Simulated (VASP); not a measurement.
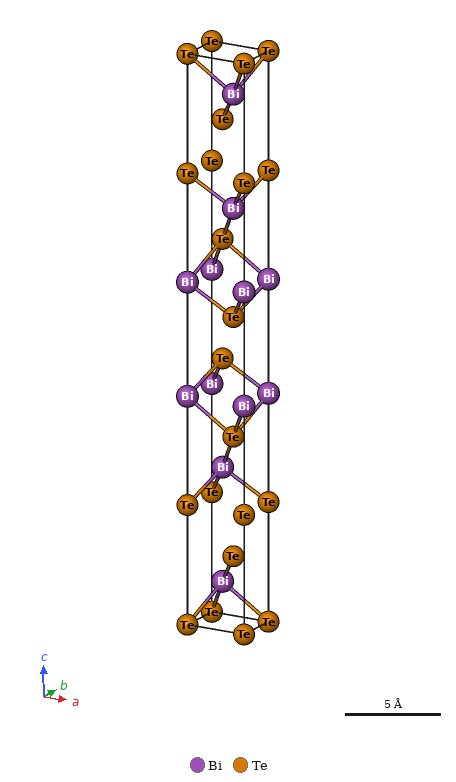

**Figure 1.** The structure as given in the input (ball-and-stick view of the cell 3 times as large as that of the calculation, set on its symmetry axes, seen slightly off an axis). An atom can appear more than once, as a periodic image. Near neighbours in the periodic cell (some may lie outside the picture): Bi has 6 Te at 3.07 to 3.25 Å; Te has 3 Bi at 3.07 Å; Te has 6 Bi at 3.25 Å.

## Run report: Bi₂Te₃, geometry relaxation (part 1 of 3)

- system: Bi₂Te₃ (5 atoms in the cell)
- method: Kohn-Sham DFT of a periodic cell, PBE with D3(BJ), VASP PAW PBE potentials, recommended, no spin polarisation (VASP 6.6.1)

The structure derives from an entry of the Crystallography Open Database.

OSZICAR:
```
N       E                     dE             d eps       ncg     rms          rms(c)
DAV:   1     0.459751735850E+03    0.45975E+03   -0.23697E+04  1792   0.184E+03
DAV:   2     0.341728185632E+02   -0.42558E+03   -0.41559E+03  1896   0.438E+02
DAV:   3    -0.160541803558E+02   -0.50227E+02   -0.47685E+02  2240   0.157E+02
DAV:   4    -0.184728610904E+02   -0.24187E+01   -0.23704E+01  2080   0.337E+01
DAV:   5    -0.186024798857E+02   -0.12962E+00   -0.12937E+00  2708   0.802E+00    0.769E+00
RMM:   6    -0.183213552346E+02    0.28112E+00   -0.71740E-01  1906   0.396E+00    0.479E+00
RMM:   7    -0.183410382690E+02   -0.19683E-01   -0.39743E-01  2022   0.220E+00    0.133E+00
RMM:   8    -0.183349135218E+02    0.61247E-02   -0.40230E-02  2075   0.176E+00    0.342E-01
RMM:   9    -0.183352533852E+02   -0.33986E-03   -0.12808E-02  2344   0.628E-01    0.131E-01
RMM:  10    -0.183354788328E+02   -0.22545E-03   -0.23087E-03  2698   0.284E-01    0.720E-02
RMM:  11    -0.183354900646E+02   -0.11232E-04   -0.35445E-04  2458   0.914E-02    0.254E-02
RMM:  12    -0.183354921908E+02   -0.21262E-05   -0.67518E-05  2220   0.377E-02    0.149E-02
RMM:  13    -0.183354903320E+02    0.18587E-05   -0.19649E-05  1911   0.263E-02    0.731E-03
RMM:  14    -0.183354906476E+02   -0.31556E-06   -0.47177E-06  1561   0.143E-02
   1 F= -.20573276E+02 E0= -.20573276E+02  d E =-.205733E+02
       N       E                     dE             d eps       ncg     rms          rms(c)
DAV:   1    -0.183498117971E+02   -0.14321E-01   -0.10774E+00  2304   0.120E+01    0.106E+00
RMM:   2    -0.183199556175E+02    0.29856E-01   -0.56808E-02  1999   0.259E+00    0.445E-01
RMM:   3    -0.183132028176E+02    0.67528E-02   -0.28882E-02  1804   0.167E+00    0.666E-02
RMM:   4    -0.183135331179E+02   -0.33030E-03   -0.38166E-03  2420   0.427E-01    0.937E-02
RMM:   5    -0.183135921897E+02   -0.59072E-04   -0.63189E-04  2540   0.192E-01    0.993E-02
RMM:   6    -0.183136025868E+02   -0.10397E-04   -0.13983E-04  2656   0.888E-02    0.996E-02
RMM:   7    -0.183136050485E+02   -0.24617E-05   -0.24855E-05  1639   0.296E-02    0.101E-01
RMM:   8    -0.183135978553E+02    0.71932E-05   -0.15827E-05  1721   0.227E-02    0.739E-02
RMM:   9    -0.183136858263E+02   -0.87971E-04   -0.34899E-04  3136   0.159E-01    0.274E-01
RMM:  10    -0.183136172705E+02    0.68556E-04   -0.20114E-04  2728   0.917E-02    0.111E-01
RMM:  11    -0.183136153462E+02    0.19243E-05   -0.16872E-05  2256   0.331E-02    0.836E-02
RMM:  12    -0.183136167509E+02   -0.14047E-05   -0.51184E-06  1402   0.192E-02    0.579E-02
RMM:  13    -0.183136356784E+02   -0.18928E-04   -0.62075E-05  2554   0.625E-02    0.503E-02
RMM:  14    -0.183136262620E+02    0.94164E-05   -0.58959E-06  1510   0.212E-02    0.188E-02
RMM:  15    -0.183136223005E+02    0.39615E-05   -0.31922E-06  1264   0.149E-02    0.118E-02
RMM:  16    -0.183136245152E+02   -0.22147E-05   -0.80398E-07  1015   0.752E-03    0.147E-02
RMM:  17    -0.183136244063E+02    0.10889E-06   -0.31855E-07  1003   0.468E-03
   2 F= -.20574021E+02 E0= -.20574021E+02  d E =-.745268E-03
       N       E                     dE             d eps       ncg     rms          rms(c)
DAV:   1    -0.183272336747E+02   -0.13609E-01   -0.14473E-01  2284   0.447E+00    0.395E-01
RMM:   2    -0.183231944976E+02    0.40392E-02   -0.75469E-03  2010   0.959E-01    0.168E-01
RMM:   3    -0.183222500242E+02    0.94447E-03   -0.40202E-03  1807   0.633E-01    0.246E-02
RMM:   4    -0.183222857625E+02   -0.35738E-04   -0.52703E-04  2423   0.159E-01    0.340E-02
RMM:   5    -0.183222923374E+02   -0.65748E-05   -0.84367E-05  2468   0.715E-02    0.340E-02
RMM:   6    -0.183222938855E+02   -0.15482E-05   -0.19030E-05  1964   0.332E-02    0.270E-02
RMM:   7    -0.183222962986E+02   -0.24131E-05   -0.19145E-05  1822   0.472E-02    0.414E-02
RMM:   8    -0.183222900539E+02    0.62447E-05   -0.64797E-06  1745   0.232E-02    0.266E-02
RMM:   9    -0.183222895055E+02    0.54842E-06   -0.13667E-06  1017   0.882E-03
   3 F= -.20574409E+02 E0= -.20574409E+02  d E =-.113248E-02
       N       E                     dE             d eps       ncg     rms          rms(c)
DAV:   1    -0.183220047863E+02    0.28527E-03   -0.17970E-04  2284   0.158E-01    0.199E-02
RMM:   2    -0.183219995877E+02    0.51985E-05   -0.10026E-05  1915   0.329E-02    0.124E-02
RMM:   3    -0.183219982362E+02    0.13516E-05   -0.67023E-06  1517   0.242E-02    0.266E-03
RMM:   4    -0.183219985315E+02   -0.29534E-06   -0.68263E-07   940   0.857E-03
   4 F= -.20574405E+02 E0= -.20574405E+02  d E =-.112923E-02
       N       E                     dE             d eps       ncg     rms          rms(c)
DAV:   1    -0.183219394000E+02    0.58836E-04   -0.19283E-02  1916   0.833E-01    0.935E-02
RMM:   2    -0.183218227564E+02    0.11664E-03   -0.81644E-04  1918   0.244E-01    0.493E-02
RMM:   3    -0.183217600090E+02    0.62747E-04   -0.27450E-04  2189   0.111E-01    0.227E-02
RMM:   4    -0.183217571658E+02    0.28431E-05   -0.55616E-05  2431   0.503E-02    0.933E-03
RMM:   5    -0.183217575779E+02   -0.41209E-06   -0.61879E-06  1615   0.173E-02
   5 F= -.20574551E+02 E0= -.20574551E+02  d E =-.145476E-03
       N       E                     dE             d eps       ncg     rms          rms(c)
DAV:   1    -0.183219166826E+02   -0.15952E-03   -0.94528E-02  1888   0.184E+00    0.207E-01
RMM:   2    -0.183213441396E+02    0.57254E-03   -0.40295E-03  1917   0.540E-01    0.109E-01
RMM:   3    -0.183210336262E+02    0.31051E-03   -0.13509E-03  2172   0.249E-01    0.499E-02
RMM:   4    -0.183210200409E+02    0.13585E-04   -0.27549E-04  2488   0.113E-01    0.211E-02
RMM:   5    -0.183210220182E+02   -0.19774E-05   -0.30983E-05  2223   0.375E-02    0.122E-02
RMM:   6    -0.183210220860E+02   -0.67802E-07   -0.55520E-06  1503   0.152E-02
   6 F= -.20574679E+02 E0= -.20574679E+02  d E =-.274131E-03
       N       E                     dE             d eps       ncg     rms          rms(c)
DAV:   1    -0.183224838133E+02   -0.14618E-02   -0.22125E-02  2544   0.991E-01    0.732E-02
RMM:   2    -0.183223841439E+02    0.99669E-04   -0.41393E-04  1934   0.195E-01    0.314E-02
RMM:   3    -0.183223565983E+02    0.27546E-04   -0.14399E-04  2019   0.108E-01    0.113E-02
RMM:   4    -0.183223574766E+02   -0.87825E-06   -0.53278E-05  2552   0.572E-02    0.837E-03
RMM:   5    -0.183223579818E+02   -0.50524E-06   -0.11492E-05  1689   0.268E-02    0.534E-03
RMM:   6    -0.183223578254E+02    0.15637E-06   -0.14238E-06  1020   0.105E-02
   7 F= -.20574720E+02 E0= -.20574720E+02  d E =-.408552E-04
```

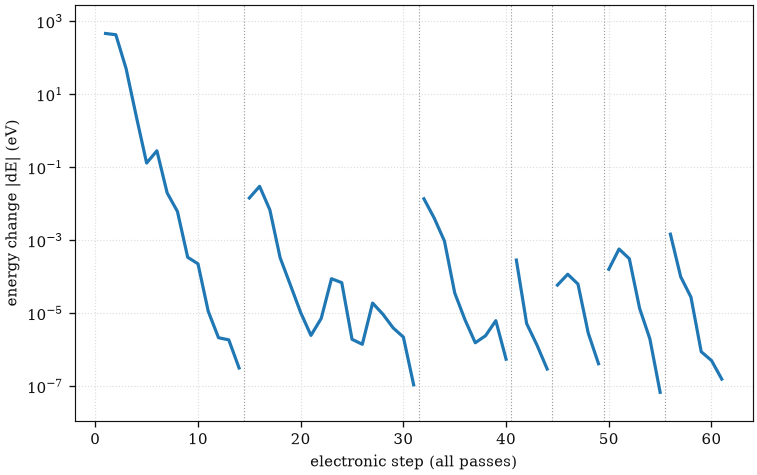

**Figure 2.** Convergence of the self-consistent field: energy change |dE| against the electronic step. Each stretch between dotted lines is the SCF of one geometry step of a relaxation. The 7 ionic steps take 4 to 17 electronic steps each. The density is held fixed in the first few steps, and dE rises again when its update begins.

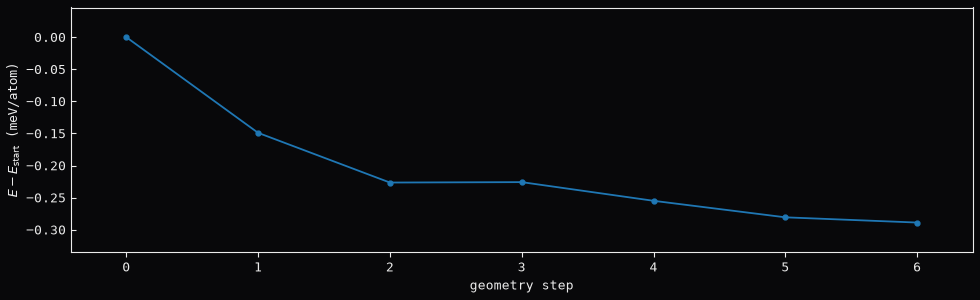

**Figure 3.** Progress of the relaxation, step by step (steps are counted from 0).

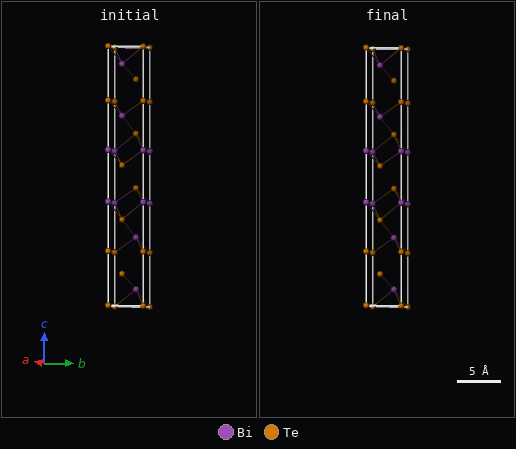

**Figure 4.** Before (left) and after (right) the relaxation, at one scale (ball-and-stick view of the cell 3 times as large as that of the calculation, set on its symmetry axes, seen at an oblique angle). After 6 geometry steps the energy has fallen by 0.3 meV per atom. The largest force component goes from 0.025 to 0.0095 eV/Å. No atom moves by more than 0.005 Å relative to the cell. Cell: a = b stay at 4.386 Å, c 30.497 → 30.309 Å (−0.6 %). Volume −0.6 %. Among the contacts that change: Bi1–Te5 3.247 → 3.239 Å, Bi1–Te4 3.074 → 3.070 Å. The space group stays R-3m (No. 166). (Atoms are counted from 1 in the order of the input.)

Parts of OUTCAR:
```
EDIFF = 1E-6
   EDIFFG = -0.01
   ENCUT = 600
   GGA = PE
   IBRION = 2
   ISIF = 3
   ISMEAR = 0
   IVDW = 12
   LASPH = T
   LREAL = F
   NELM = 60
   NSW = 40
   PREC = Accurate
 IVDW          = 12
 VDW_S6        =  1.00000000  s6, scaling of the dipole-dipole dispersion
 VDW_S8        =  0.78750002  s8, scaling of the dipole-quadrupole dispersion
 VDW_A1        =  0.42890000  a1, scaling of the critical radii
 VDW_A2        =  4.44070005  a2, offset of the critical radii
 VDW_RADIUS    = 50.20216178  two-body interaction cutoff (in Angstroms)
 VDW_CNRADIUS  = 21.16708996  CN, coordination number cutoff (in Angstroms)

 ion  position               nearest neighbor table
   1  0.600  0.600  0.600-   4 3.07   4 3.07   4 3.07   5 3.25   5 3.25   5 3.25
   2  0.400  0.400  0.400-   3 3.07   3 3.07   3 3.07   5 3.25   5 3.25   5 3.25
   3  0.791  0.791  0.791-   2 3.07   2 3.07   2 3.07   4 3.64   4 3.64   4 3.64
   4  0.209  0.209  0.209-   1 3.07   1 3.07   1 3.07   3 3.64   3 3.64   3 3.64
   5  0.000  0.000  0.000-   1 3.25   2 3.25   1 3.25   1 3.25   2 3.25   2 3.25

  LATTYP: Found a trigonal (rhomboedric) cell.
 ALAT       =    10.4763118882
 COS(alpha) =     0.9123624111

  Lattice vectors:

 A1 = (   2.1930000000,   1.2661291403,  10.1656666667)
 A2 = (  -2.1930000000,   1.2661291403,  10.1656666667)
 A3 = (   0.0000000000,  -2.5322582807,  10.1656666667)

Analysis of symmetry for initial positions (statically):
=====================================================================
 Subroutine PRICEL returns:
 Original cell was already a primitive cell.

 Routine SETGRP: Setting up the symmetry group for a
 trigonal (rhombohedral) supercell.

 Subroutine GETGRP returns: Found 12 space group operations
 (whereof 12 operations were pure point group operations)
 out of a pool of 12 trial point group operations.

The static configuration has the point symmetry D_3d.

Analysis of symmetry for dynamics (positions and initial velocities):
=====================================================================
 Subroutine PRICEL returns:
 Original cell was already a primitive cell.

 Routine SETGRP: Setting up the symmetry group for a
 trigonal (rhombohedral) supercell.

 Subroutine GETGRP returns: Found 12 space group operations
 (whereof 12 operations were pure point group operations)
 out of a pool of 12 trial point group operations.

The dynamic configuration has the point symmetry D_3d.

 Subroutine INISYM returns: Found 12 space group operations
 (whereof 12 operations are pure point group operations),
 and found     1 'primitive' translations

----------------------------------------------------------------------------------------

                                     Primitive cell

  volume of cell :     169.3572

  direct lattice vectors                    reciprocal lattice vectors
     2.193000000  1.266129140 10.165666667     0.227998176  0.131634808  0.032790111
    -2.193000000  1.266129140 10.165666667    -0.227998176  0.131634808  0.032790111
     0.000000000 -2.532258281 10.165666667     0.000000000 -0.263269617  0.032790111

  length of vectors
    10.476311888 10.476311888 10.476311888     0.265303755  0.265303755  0.265303755

  position of ions in fractional coordinates (direct lattice)
     0.600000000  0.600000000  0.600000000
     0.400000000  0.400000000  0.400000000
     0.790500000  0.790500000  0.790500000
     0.209500000  0.209500000  0.209500000
     0.000000000  0.000000000  0.000000000

  ion indices of the primitive-cell ions
   primitive index   ion index
                 1           1
                 2           2
                 3           3
                 4           4
                 5           5

----------------------------------------------------------------------------------------

 KPOINTS: k-points

Automatic generation of k-mesh.
 Grid dimensions read from file:
 generate k-points for:    6    6    6

 Generating k-lattice:

  Cartesian coordinates                     Fractional coordinates (reciprocal lattice)
     0.037999696  0.021939135  0.005465018     0.166666667  0.000000000  0.000000000
    -0.037999696  0.021939135  0.005465018     0.000000000  0.166666667  0.000000000
     0.000000000 -0.043878269  0.005465018     0.000000000  0.000000000  0.166666667

  Length of vectors
     0.044217292  0.044217292  0.044217292

  Shift w.r.t. Gamma in fractional coordinates (k-lattice)
     0.000000000  0.000000000  0.000000000

 Subroutine IBZKPT returns following result:
 ===========================================

 Found     32 irreducible k-points:

 Following reciprocal coordinates:
            Coordinates               Weight
  0.000000  0.000000  0.000000      1.000000
  0.166667 -0.000000  0.000000      6.000000
  0.333333  0.000000  0.000000      6.000000
  0.500000 -0.000000  0.000000      3.000000
  0.166667  0.166667  0.000000      6.000000
  0.333333  0.166667  0.000000     12.000000
  0.500000  0.166667  0.000000     12.000000
 -0.333333  0.166667 -0.000000     12.000000
 -0.166667  0.166667  0.000000      6.000000
  0.333333  0.333333  0.000000      6.000000
  0.500000  0.333333  0.000000     12.000000
 -0.333333  0.333333  0.000000      6.000000
  0.500000  0.500000  0.000000      3.000000
  0.166667  0.166667  0.166667      2.000000
  0.333333  0.166667  0.166667      6.000000
  0.500000  0.166667  0.166667      6.000000
 -0.333333  0.166667  0.166667      6.000000
 -0.166667  0.166667  0.166667      6.000000
  0.333333  0.333333  0.166667      6.000000
  0.500000  0.333333  0.166667     12.000000
 -0.333333  0.333333  0.166667     12.000000
 -0.166667  0.333333  0.166667     12.000000
  0.500000  0.500000  0.166667      6.000000
 -0.333333  0.500000  0.166667     12.000000
 [... further k-points ...]
```

The command was `mpirun -np 2 vasp_std > vasp.out`.
